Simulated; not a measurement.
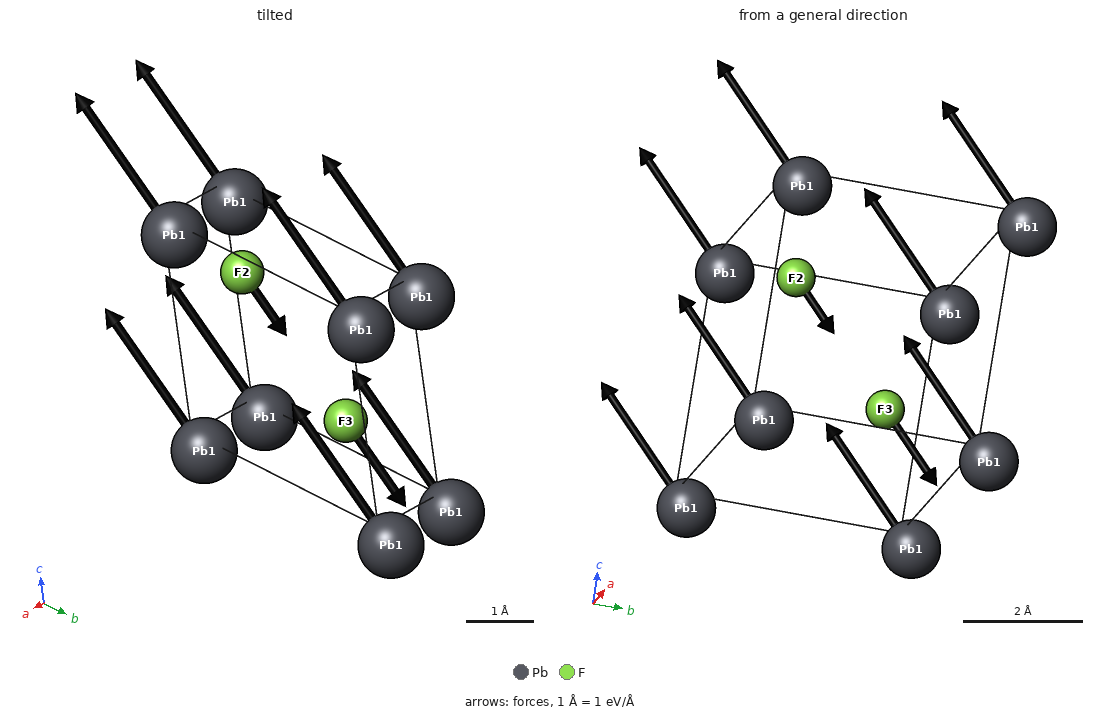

Drawn in the spheres-only manner and seen slightly off an axis and from a general direction. Lines trace the edges of the cell (the run's own, in a reduced setting). The arrows are the computed forces on the atoms.

System: PbF$_{2}$. Computational set-up: DFT PBEsol, scalar-relativistic, plane waves, PAW, plane-wave cutoff 420 eV, k-points about 0.24 Å⁻¹ apart, Gaussian smearing of 0.02 eV, no spin polarisation.

Has this structure been optimised to equilibrium?

Answer. No. The atoms still feel forces of up to about 2.1 eV/Å, far above a usual threshold of 0.01 to 0.03 eV/Å.

Which atom carries the strongest force?

Answer. Pb1, about 2.1 eV/Å.

On average, how strongly is each element pushed?

Answer. Mean magnitudes: about Pb 2.1 eV/Å, F 1.1 eV/Å.

Starting structure: a structure as deposited in the Crystallography Open Database. The cell was then strained or its atoms displaced on purpose. It was run through an electronic-structure code as a DFT input.

Run time: the PBEsol single point behind this (3 atoms in its input) took 35 s of wall time on one thread (processor not recorded). Command: `dft run input.yaml --threads 1 --pin off --max-ram 1331MiB --backend cpu --events-out ev --progress --plain --runs-dir out`. The program was a development build.
